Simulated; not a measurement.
Geometry relaxation of MgSi16 (charge +1) (part 2 of 2)

Continued. System: MgSi16 (defect cell, 17 atoms in the cell, total charge +1). Method: DFT PBE, scalar-relativistic, plane waves, PAW, spin-polarised; cutoff 420 eV, 2×2×2 k-mesh, Gaussian smearing of 0.01 eV, collinear spins. The structure derives from a Materials Project entry. It belongs to a series of runs on one base structure; here: Mg interstitial, charge +1, atoms relaxed at the host's cell.

Geometry of the input (Å; fractional positions):
```
0.0000  5.4701  -5.4701
5.4701  5.4701  0.0000
5.4701  0.0000  -5.4701
Si 0.1239  0.1323  0.1364
Si 0.1281  0.6070  0.1330
Si 0.6106  0.1263  0.1330
Si 0.6267  0.6241  0.1218
Si 0.1370  0.1237  0.6092
Si 0.1207  0.6241  0.6278
Si 0.6266  0.1182  0.6278
Si 0.6266  0.6240  0.6277
Si 0.2541  0.7364  0.2565
Si 0.2501  0.2475  0.2514
Si 0.7501  0.7440  0.2544
Si 0.7495  0.2522  0.2503
Si 0.2477  0.7461  0.7494
Si 0.2547  0.2428  0.7523
Si 0.7502  0.7476  0.7512
Si 0.7467  0.2532  0.7461
Mg 0.0006  -0.0031  0.0003
```

## Output, continued
```
--- Per-component energies (eV) ---
  E_band       = -255.338128
  E_kinetic    = 719.510654
  E_local      = -2499.066533  (includes V_loc(G=0)·N_el)
  E_nonlocal   = 506.186727
  E_hartree    = 930.802238
  E_xc         = -905.605513
  E_vxc        = -777.397802  (∫ρ·V_xc dr)
  E_paw        = -8496.260673  (= ΣΔE_a)
  E_vpaw       = -66.176469  (= ΣTr[D̂ρ^β])
  E_aug_tail   = 0.000101  (compensation charges beyond the density's cutoff)
  E_ewald      = -2356.040549
  E_smearing   = -0.000000  (= −TS)
  E_closure    = 0.000000  (closes the sum)
  E_deformation_potential = 13.044285  (in the stress; not in F)
  Σ components = -12100.473548   (vs F -12100.473548, Δ=0.00e0)
--- Forces (eV/Å), atoms counted from 1 ---
  atom   1  Si    -0.00467622    -0.00019799    -0.00198071
  atom   2  Si    -0.00002012     0.00181035     0.00194597
  atom   3  Si    -0.00139214     0.00158122     0.00107347
  atom   4  Si    -0.00298454    -0.00060020     0.00473124
  atom   5  Si    -0.00100538    -0.00195927    -0.00149922
  atom   6  Si     0.00239512    -0.00340738     0.00552486
  atom   7  Si    -0.00360655    -0.00694437     0.00025600
  atom   8  Si     0.00165112    -0.00376545    -0.00094770
  atom   9  Si     0.00444241     0.00274984    -0.00306320
  atom  10  Si     0.00305627    -0.00573079     0.00008894
  atom  11  Si    -0.00581488    -0.00015096    -0.00038287
  atom  12  Si     0.00293742     0.00516277    -0.00578152
  atom  13  Si     0.00037605     0.00132188    -0.00382616
  atom  14  Si     0.00105201     0.00303815     0.00312997
  atom  15  Si    -0.00005478     0.00554188    -0.00372452
  atom  16  Si     0.00035605     0.00280456     0.00196868
  atom  17  Mg     0.00328085    -0.00124795     0.00247952
  max |Σ_I F_I| component: 7.31e-6 eV/Å
--- Charged-cell corrections in eV (Makov–Payne, q = +1.000 e, ε = 12.982) ---
  F (periodic)     = -12100.473548  (uncorrected; the corrections below are reported, never added to it)
  E_corr1          = +0.232419  (monopole, q²α_M/2εL)
  F Makov-Payne    = -12100.241129  (F + E_corr1; no measured alignment; for a localised charge, not one spread in a band: unchecked)
  no potential alignment in this run, which stands beside a crystal: run the host's input off dft write-host-input, and read the two finished runs by dft place-levels (neither reads a slab, a wire or a sheet, whose cell leaves a vacuum)
--- Band table (eV; the first three rows and the last of 16) ---
  k-point 0 ↑: bands = ["-69.3459", "-36.1088", "-36.1087", "-36.1086", "-5.4234", "-3.1993", "-3.0586", "-3.0580", "-3.0573", "-1.6277", "-1.3127", "-1.3122", "-1.3118", "-1.1802", "-1.1800", "-0.5942", "-0.3599", "-0.3590", "-0.3585", "3.3725", "3.3729", "3.3734", "3.8219", "3.8223", "3.8227", "5.1454", "5.1462", "5.1466", "5.2481", "5.2483", "5.4432", "5.4438", "5.4446", "6.4861", "6.4878", "6.4884", "6.5852", "7.0667", "7.0669", "7.0674", "7.2263", "7.2271", "7.9157", "7.9159", "7.9161", "7.9397", "8.7389", "8.7394", "8.7402", "9.6014", "9.6092", "9.6095", "9.6103", "9.6423", "9.6424"]
  k-point 1 ↑: bands = ["-69.3459", "-36.1088", "-36.1087", "-36.1086", "-4.7554", "-4.4984", "-2.9602", "-2.7859", "-2.7841", "-2.6158", "-2.5359", "-2.5349", "-0.2168", "0.1000", "0.1009", "0.1711", "0.2737", "0.2749", "2.2159", "2.5400", "2.7425", "2.8895", "2.8912", "3.0929", "3.0942", "3.1632", "3.9937", "3.9944", "4.3759", "4.3762", "4.4384", "4.4784", "5.6403", "5.6418", "5.8135", "5.8150", "7.4231", "7.7667", "7.7920", "7.7937", "8.1272", "8.1289", "8.3980", "8.5034", "9.5792", "9.5800", "10.0858", "10.0876", "10.3468", "10.7272", "10.7588", "10.7600", "10.9454", "10.9464", "11.8129"]
  k-point 2 ↑: bands = ["-69.3459", "-36.1088", "-36.1087", "-36.1086", "-4.7553", "-4.4985", "-2.9606", "-2.7858", "-2.7840", "-2.6158", "-2.5354", "-2.5350", "-0.2163", "0.1000", "0.1007", "0.1704", "0.2735", "0.2752", "2.2149", "2.5402", "2.7428", "2.8898", "2.8908", "3.0937", "3.0939", "3.1634", "3.9939", "3.9952", "4.3750", "4.3762", "4.4382", "4.4788", "5.6406", "5.6418", "5.8132", "5.8150", "7.4242", "7.7656", "7.7921", "7.7924", "8.1282", "8.1288", "8.3978", "8.5031", "9.5788", "9.5801", "10.0859", "10.0875", "10.3463", "10.7280", "10.7589", "10.7604", "10.9455", "10.9457", "11.8134"]
  k-point 7 ↓: bands = ["-69.3459", "-36.1088", "-36.1087", "-36.1086", "-4.7555", "-4.4980", "-2.9603", "-2.7858", "-2.7847", "-2.6164", "-2.5353", "-2.5350", "-0.2156", "0.1001", "0.1008", "0.1704", "0.2749", "0.2756", "2.2151", "2.5394", "2.7418", "2.8893", "2.8902", "3.0925", "3.0932", "3.1620", "3.9937", "3.9952", "4.3756", "4.3768", "4.4383", "4.4798", "5.6409", "5.6416", "5.8144", "5.8152", "7.4250", "7.7655", "7.7907", "7.7925", "8.1294", "8.1304", "8.3978", "8.5037", "9.5791", "9.5794", "10.0871", "10.0876", "10.3457", "10.7278", "10.7586", "10.7606", "10.9448", "10.9458", "11.8130"]
--- Relaxed structure (4 steps of the walk, 4 accepted, 0 SCFs on fresh bases) ---
  F+E_penalty+E_count = -12100.47354830 eV   max|allowed force component| = 6.945e-3 eV/Å
  atoms:
    - { symbol: Si, position: [0.12935729375641739, 0.12622894553271766, 0.1313133789003206] }
    - { symbol: Si, position: [0.1295865383558761, 0.6086172856078015, 0.1309990572367217] }
    - { symbol: Si, position: [0.612153433202592, 0.1261966503410823, 0.13097771501259284] }
    - { symbol: Si, position: [0.6262663129076729, 0.623023989064702, 0.1234539004698259] }
    - { symbol: Si, position: [0.1297827249545755, 0.12642828219878782, 0.6133016230788526] }
    - { symbol: Si, position: [0.12183929077664374, 0.6228507547760463, 0.6278702599714341] }
    - { symbol: Si, position: [0.6264686655369255, 0.11852798305632939, 0.6278334606013835] }
    - { symbol: Si, position: [0.6263199550083686, 0.6230916825554731, 0.6278738377566894] }
    - { symbol: Si, position: [0.25429082396119346, 0.7425636051555506, 0.25589035736926663] }
    - { symbol: Si, position: [0.2503875823698204, 0.24684624305590985, 0.2514684484226898] }
    - { symbol: Si, position: [0.7460095222144045, 0.7427184769652434, 0.2559752011933057] }
    - { symbol: Si, position: [0.7458198724565714, 0.25105481403714913, 0.25586895926486464] }
    - { symbol: Si, position: [0.25434068308133306, 0.7428000809641544, 0.7473372010554644] }
    - { symbol: Si, position: [0.2544974124586865, 0.2508922475559163, 0.7477136241755731] }
    - { symbol: Si, position: [0.7501490009120327, 0.7468785399302378, 0.7518268262982056] }
    - { symbol: Si, position: [0.7462108036948845, 0.25110762610268134, 0.747423898447334] }
    - { symbol: Mg, position: [0.0004582236520022354, -0.0032382722997819713, 0.0014928620454756694] }
--- Löwdin populations: 17 sites ---
  site symbol       q [e]    m [muB]
     0     Si      4.0839    -0.0000
     1     Si      4.0839     0.0000
     2     Si      4.0837     0.0000
     3     Si      3.9127    -0.0000
     4     Si      4.0837     0.0000
     5     Si      3.9127     0.0000
     6     Si      3.9127     0.0000
     7     Si      3.9126    -0.0000
     8     Si      3.9976    -0.0000
     9     Si      3.8481    -0.0000
    10     Si      3.9972    -0.0000
    11     Si      3.9970    -0.0000
    12     Si      3.9977     0.0000
    13     Si      3.9977    -0.0000
    14     Si      3.9349     0.0000
    15     Si      3.9975    -0.0000
    16     Mg      8.4223    -0.0000
  spilling = 0.011289 (of n_electrons = 73.000000)
```

## File populations.tsv
```
# site	symbol	l	j	q_up	q_dn
# orbitals = lowdin
# n_electrons = 73.000000
# spilling = 0.011289
0	Si	0_3S	-	0.607783	0.607783
0	Si	1_3P	-	1.434181	1.434181
1	Si	0_3S	-	0.607770	0.607770
1	Si	1_3P	-	1.434183	1.434183
2	Si	0_3S	-	0.607566	0.607566
2	Si	1_3P	-	1.434264	1.434264
3	Si	0_3S	-	0.585773	0.585773
3	Si	1_3P	-	1.370570	1.370570
4	Si	0_3S	-	0.607822	0.607822
4	Si	1_3P	-	1.434053	1.434053
5	Si	0_3S	-	0.585794	0.585794
5	Si	1_3P	-	1.370537	1.370536
6	Si	0_3S	-	0.585758	0.585758
6	Si	1_3P	-	1.370567	1.370567
7	Si	0_3S	-	0.585731	0.585731
7	Si	1_3P	-	1.370574	1.370574
8	Si	0_3S	-	0.591055	0.591055
8	Si	1_3P	-	1.407763	1.407763
9	Si	0_3S	-	0.564018	0.564018
9	Si	1_3P	-	1.360011	1.360011
10	Si	0_3S	-	0.590896	0.590896
10	Si	1_3P	-	1.407698	1.407698
11	Si	0_3S	-	0.590886	0.590886
11	Si	1_3P	-	1.407626	1.407626
12	Si	0_3S	-	0.591063	0.591063
12	Si	1_3P	-	1.407804	1.407804
13	Si	0_3S	-	0.591031	0.591031
13	Si	1_3P	-	1.407822	1.407822
14	Si	0_3S	-	0.577186	0.577186
14	Si	1_3P	-	1.390268	1.390268
15	Si	0_3S	-	0.590967	0.590967
15	Si	1_3P	-	1.407769	1.407770
16	Mg	0_2S	-	0.994311	0.994311
16	Mg	0_3S	-	0.217136	0.217136
16	Mg	1_2P	-	2.999709	2.999709
```

## Trajectory as extended XYZ (Å, eV, eV/Å), 4 frames, from step=1 to step=4
```
17
Lattice="0.0000 5.4701 -5.4701 5.4701 5.4701 0.0000 5.4701 0.0000 -5.4701" Properties=species:S:1:pos:R:3:forces:R:3 step=1 energy=-12100.34932
Si    1.4701    1.4016   -1.4242   -1.0067  -0.4471   0.0253
Si    4.0474    4.0211   -1.4283    0.0075   0.2185   0.1399
Si    1.4186    4.0312   -4.0679   -0.2784   0.3302  -0.0347
Si    4.0800    6.8418   -4.0943    0.1099   0.0441  -0.0990
Si    4.0092    1.4257   -4.0817    0.5509  -0.4355   0.0403
Si    6.8477    4.0742   -4.0944   -0.3530  -0.3318  -0.2448
Si    4.0807    4.0745   -6.8617   -0.0545   0.2170   0.0833
Si    6.8472    6.8413   -6.8615    0.1531  -0.1361   0.2386
Si    5.4315    5.4180   -2.7931    0.4302   0.3940   0.0787
Si    2.7292    2.7223   -2.7436   -0.0201   0.1805  -0.0910
Si    5.4615    8.1728   -5.4944    0.0595  -0.4667   0.1868
Si    2.7488    5.4797   -5.4690    0.5384  -0.3807   0.0084
Si    8.1805    5.4362   -5.4538   -0.4890   0.1788  -0.3546
Si    5.4434    2.7213   -5.5084    0.4327   0.5561   0.2048
Si    8.1988    8.1931   -8.2126   -0.0099   0.0169   0.0208
Si    5.4665    5.4695   -8.1659   -0.1748  -0.0689  -0.1412
Mg   -0.0153   -0.0136   -0.0046    0.1041   0.1307  -0.0618
17
Lattice="0.0000 5.4701 -5.4701 5.4701 5.4701 0.0000 5.4701 0.0000 -5.4701" Properties=species:S:1:pos:R:3:forces:R:3 step=2 energy=-12100.46710
Si    1.4261    1.3872   -1.4168   -0.1610   0.0201  -0.0919
Si    4.0503    4.0328   -1.4230   -0.0979  -0.0125   0.0092
Si    1.4045    4.0448   -4.0701    0.0197  -0.0386   0.0627
Si    4.0875    6.8343   -4.0901    0.0496   0.0131  -0.0537
Si    4.0327    1.4119   -4.0813    0.0554  -0.0181   0.1250
Si    6.8404    4.0684   -4.0973   -0.0368  -0.0417  -0.0468
Si    4.0858    4.0777   -6.8657   -0.0289   0.0541   0.0541
Si    6.8438    6.8338   -6.8688    0.0165  -0.0319   0.1048
Si    5.4613    5.4389   -2.7871    0.0531   0.1142   0.0481
Si    2.7191    2.7189   -2.7430    0.0267   0.0767  -0.0418
Si    5.4646    8.1422   -5.4855    0.0040  -0.0259   0.0566
Si    2.7784    5.4601   -5.4740    0.0673  -0.1106   0.0221
Si    8.1464    5.4501   -5.4713   -0.0083   0.0203  -0.1502
Si    5.4632    2.7630   -5.4915    0.0552   0.0177   0.0261
Si    8.1998    8.1919   -8.2134    0.0110  -0.0208  -0.0109
Si    5.4562    5.4638   -8.1736   -0.0250   0.0060  -0.0931
Mg   -0.0146   -0.0090   -0.0070   -0.0007  -0.0224  -0.0203
17
Lattice="0.0000 5.4701 -5.4701 5.4701 5.4701 0.0000 5.4701 0.0000 -5.4701" Properties=species:S:1:pos:R:3:forces:R:3 step=3 energy=-12100.47355
Si    1.4088    1.3981   -1.4259   -0.0047  -0.0002  -0.0020
Si    4.0458    4.0380   -1.4254    0.0000   0.0018   0.0019
Si    1.4068    4.0388   -4.0650   -0.0014   0.0016   0.0011
Si    4.0833    6.8337   -4.1010   -0.0030  -0.0006   0.0047
Si    4.0464    1.4015   -4.0647   -0.0010  -0.0019  -0.0015
Si    6.8416    4.0735   -4.1010    0.0024  -0.0034   0.0055
Si    4.0827    4.0752   -6.8612   -0.0036  -0.0069   0.0003
Si    6.8429    6.8344   -6.8606    0.0016  -0.0038  -0.0010
Si    5.4616    5.4529   -2.7907    0.0044   0.0027  -0.0031
Si    2.7258    2.7199   -2.7452    0.0031  -0.0057   0.0001
Si    5.4629    8.1435   -5.4809   -0.0058  -0.0002  -0.0004
Si    2.7729    5.4530   -5.4793    0.0029   0.0052  -0.0058
Si    8.1512    5.4545   -5.4793    0.0004   0.0013  -0.0038
Si    5.4625    2.7645   -5.4822    0.0011   0.0030   0.0031
Si    8.1981    8.1889   -8.2159   -0.0001   0.0055  -0.0037
Si    5.4621    5.4554   -8.1703    0.0004   0.0028   0.0020
Mg   -0.0095   -0.0152   -0.0107    0.0033  -0.0012   0.0025
17
Lattice="0.0000 5.4701 -5.4701 5.4701 5.4701 0.0000 5.4701 0.0000 -5.4701" Properties=species:S:1:pos:R:3:forces:R:3 step=4 energy=-12100.47355
Si    1.4088    1.3981   -1.4259   -0.0047  -0.0002  -0.0020
Si    4.0458    4.0380   -1.4254    0.0000   0.0018   0.0019
Si    1.4068    4.0388   -4.0650   -0.0014   0.0016   0.0011
Si    4.0833    6.8337   -4.1010   -0.0030  -0.0006   0.0047
Si    4.0464    1.4015   -4.0647   -0.0010  -0.0020  -0.0015
Si    6.8416    4.0735   -4.1010    0.0024  -0.0034   0.0055
Si    4.0827    4.0752   -6.8612   -0.0036  -0.0069   0.0003
Si    6.8429    6.8344   -6.8606    0.0017  -0.0038  -0.0009
Si    5.4616    5.4529   -2.7907    0.0044   0.0027  -0.0031
Si    2.7258    2.7199   -2.7452    0.0031  -0.0057   0.0001
Si    5.4629    8.1435   -5.4809   -0.0058  -0.0002  -0.0004
Si    2.7729    5.4530   -5.4793    0.0029   0.0052  -0.0058
Si    8.1512    5.4545   -5.4793    0.0004   0.0013  -0.0038
Si    5.4625    2.7645   -5.4822    0.0011   0.0030   0.0031
Si    8.1981    8.1889   -8.2159   -0.0001   0.0055  -0.0037
Si    5.4621    5.4554   -8.1703    0.0004   0.0028   0.0020
Mg   -0.0095   -0.0152   -0.0107    0.0033  -0.0012   0.0025
```

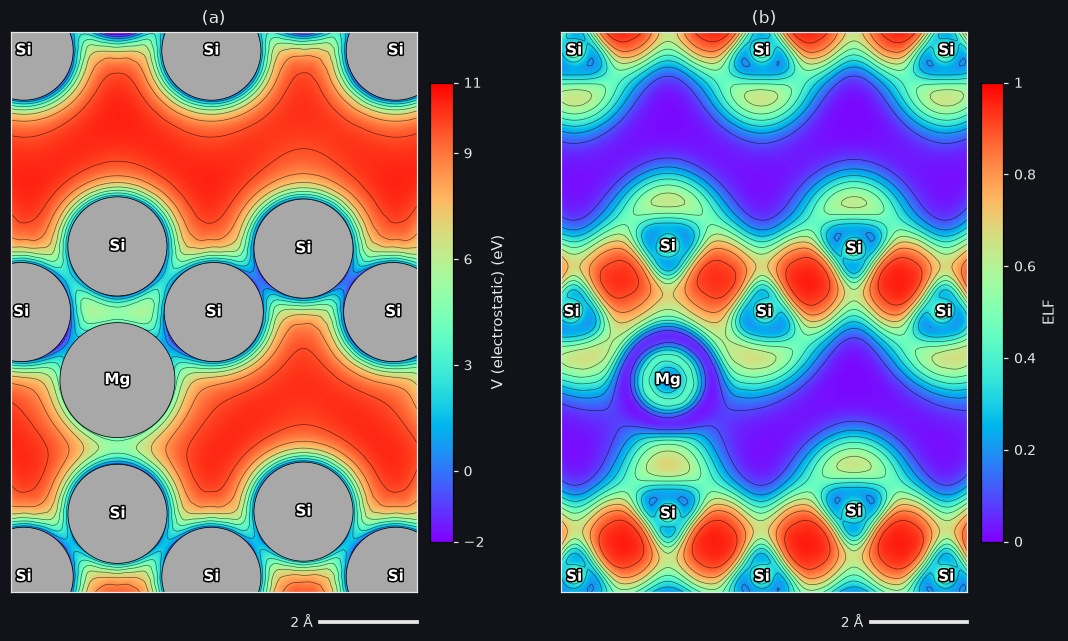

(a) electrostatic potential (local pseudopotential plus Hartree) felt by an electron; (b) electron localisation function on the (101̄) plane of the calculation cell. Grey discs, where drawn, cover atomic cores. The plane passes through Si and Mg nuclei. Si–Si (2.29 Å): the ELF peaks at about 0.95 between the atoms (a covalent bond). Mg–Si (2.45 Å): the ELF is about 0.50 at the midpoint. Si–Si (2.35 Å): the ELF peaks at about 0.95 between the atoms (a covalent bond). Mg–Si (2.78 Å): the ELF is about 0.55 at the midpoint. Outside the cores the potential energy rises away from the atoms and is highest about 2.4 Å from the nearest atoms; outside the discs it spans about 12 eV, and its zero is arbitrary. The plotted fields are those of the smooth pseudo-waves, so they aren't physical inside the PAW spheres.

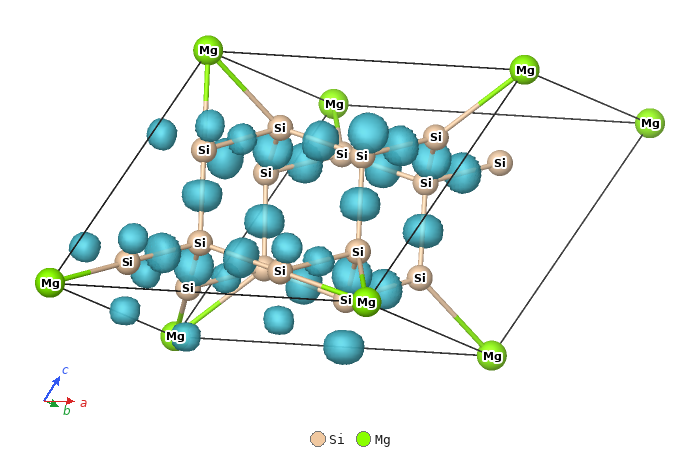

Isosurface of the ELF at 0.9 (cyan), seen at an oblique angle. Only the valence region is drawn (cores and ρ < 0.01 e/Å³ removed). Sticks mark near contacts. The outline is the calculation cell. Along the contacts the grid gives the following. Si–Si (2.28 Å): the ELF peaks at about 0.95 between the atoms, which marks a covalent bond. Mg–Si (2.45 Å): the ELF is about 0.50 at the midpoint.

## Key numbers

```json
{"quantity": "outcome", "value": "converged"}
{"quantity": "electrons treated", "value": "73"}
{"quantity": "free energy", "value": "−12100.4735 eV"}
{"quantity": "Fermi energy", "value": "7.147 eV"}
{"quantity": "gap on the k-point mesh", "value": "0.16 eV"}
{"quantity": "net moment of the cell", "value": "0.00 μB"}
{"quantity": "integrated absolute moment", "value": "0.00 μB"}
{"quantity": "final volume", "value": "327.35 Å³"}
{"quantity": "largest force (length of the vector) at the end", "value": "0.008 eV/Å"}
{"quantity": "hardware", "value": "4 threads of Intel Xeon @ 2.10GHz (Emerald Rapids), 189 GiB of memory available, shared host"}
{"quantity": "wall time", "value": "35 s (CPU time 100 s)"}
{"quantity": "peak memory", "value": "0.97 GiB"}
```

The program warns: starting moments were lost or changed. The k-point mesh may be coarse for a cell of this size, so the results may not be converged.
